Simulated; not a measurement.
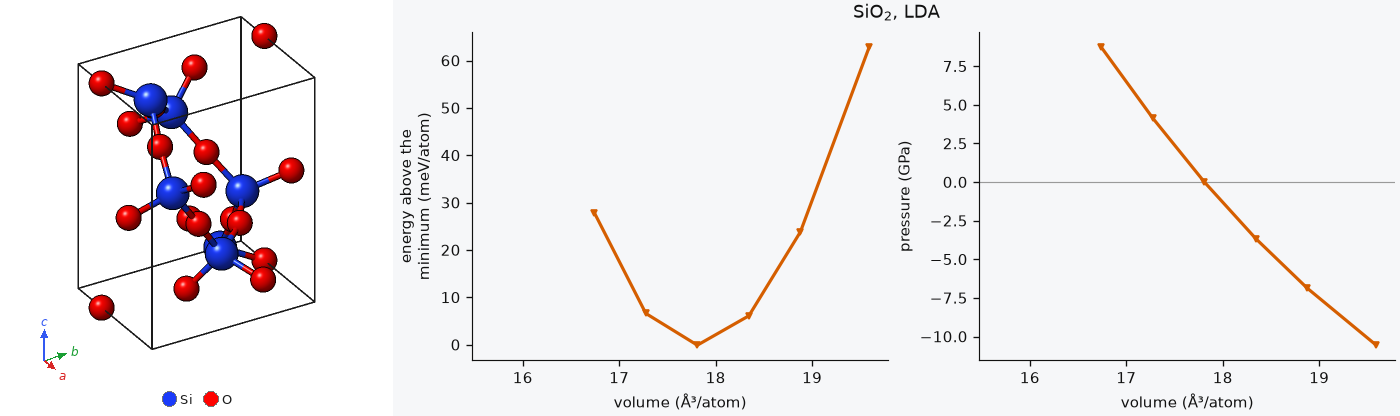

The plot gives the computed energy above the minimum and pressure against volume for SiO₂, space group P6_522 (No. 179). The conventional cell is drawn beside the plot.

Structure:
```cif
data_structure
_symmetry_space_group_name_H-M 'P 1'
_symmetry_Int_Tables_number 1
_cell_length_a 7.2750
_cell_length_b 7.2750
_cell_length_c 6.9941
_cell_angle_alpha 90.000
_cell_angle_beta 90.000
_cell_angle_gamma 120.000
_cell_volume 320.58
loop_
_atom_site_label
_atom_site_type_symbol
_atom_site_fract_x
_atom_site_fract_y
_atom_site_fract_z
_atom_site_occupancy
Si1 Si 0.53367 0.76683 0.41667 1
Si2 Si 0.46633 0.23317 0.91667 1
Si3 Si 0.23317 0.46633 0.75000 1
Si4 Si 0.76683 0.23317 0.58333 1
Si5 Si 0.76683 0.53367 0.25000 1
Si6 Si 0.23317 0.76683 0.08333 1
O1 O 0.61252 0.38748 0.08333 1
O2 O 0.00000 0.68300 0.16667 1
O3 O 0.77495 0.38748 0.41667 1
O4 O 0.68300 0.68300 0.33333 1
O5 O 0.31700 0.31700 0.83333 1
O6 O 0.61252 0.22505 0.75000 1
O7 O 0.22505 0.61252 0.91667 1
O8 O 0.31700 0.00000 0.00000 1
O9 O 0.00000 0.31700 0.66667 1
O10 O 0.38748 0.77495 0.25000 1
O11 O 0.38748 0.61252 0.58333 1
O12 O 0.68300 0.00000 0.50000 1
```

Method: third-order Birch-Murnaghan fit to density functional energies at scaled volumes of the given relaxed cell, shape and atoms relaxed at each volume (as far as symmetry leaves them free); energies count from the fitted minimum; plane waves with PAW datasets, Γ-centred k mesh. Level: LDA, no spin polarisation.

```json
{"setting": "wave cutoff", "value": "420 eV"}
{"setting": "k mesh", "value": "6×6×4"}
{"setting": "occupations", "value": "Gaussian"}
{"setting": "smearing width", "value": "0.02 eV"}
```

The points at volume 15.673 Å³/atom and 16.207 Å³/atom are left out of the plot. What values does the calculation give there?

| volume (Å³/atom) | energy above the minimum (meV/atom) | pressure (GPa) |
| --- | --- | --- |
| 15.673 | 118.9 | 18.51 |
| 16.207 | 65.1 | 13.74 |

Wall time of the runs with 18 atoms in the input, where recorded: LDA fixed-volume relaxation (7 runs), 81 s to 2.3 min each; LDA cell relaxation, 2.1 min. They ran on 4 threads of Intel Xeon at 2.5 GHz (Skylake/Cascade Lake). Launch command: `dft run input.yaml --threads 4 --pin off --max-ram 10240MiB --backend cpu --events-out ev --progress --plain --runs-dir out`. The times give a sense of scale, and aren't a controlled comparison. The hosts were shared, so the times are rough. The program was a development build.
